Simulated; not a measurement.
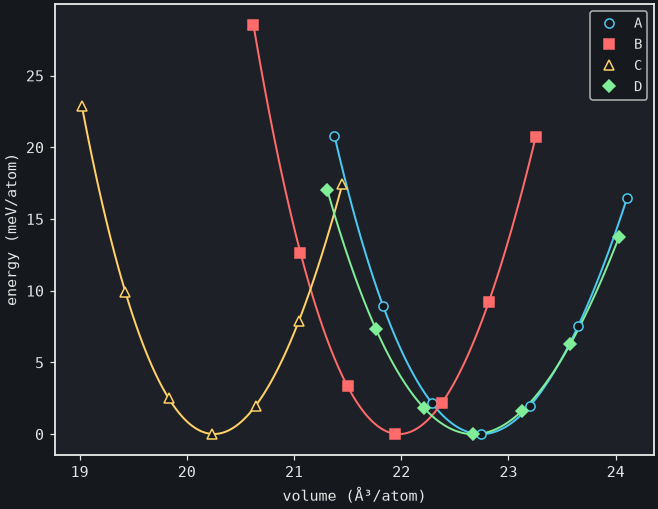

The plot gives the computed energy against volume, with one curve for each compound, for GaAs, GaP, LaN and MgS (all in space group P6_3mc (No. 186)). The labels are replaced by letters.

Method: plane-wave DFT, no spin polarisation; energies at scaled volumes of the given cell, shape and fractions fixed, counted from the fit's minimum, third-order Birch-Murnaghan fit. Level: r2SCAN.

| setting | value |
| --- | --- |
| occupations | Fermi–Dirac |
| smearing width | 0.05 eV |
| potentials | built-in PAW |
| wave cutoff | 500 eV |
| density cutoff | 2000 eV |

Which letter stands for which compound?

A: GaAs; B: LaN; C: GaP; D: MgS.

Caveats: state may lie high (LaN); the atomic fractions, and in a volume scan the shape, are frozen while scaling, which makes layered, chain and framework solids too stiff.

Run times: 4 timed runs behind this (r2SCAN equation of state; inputs of 4 atoms) needed 36 to 87 s of wall time each, on 1 to 2 threads of various Arm Neoverse and Intel Xeon processors. The hosts were shared with other jobs. The program was a development build.
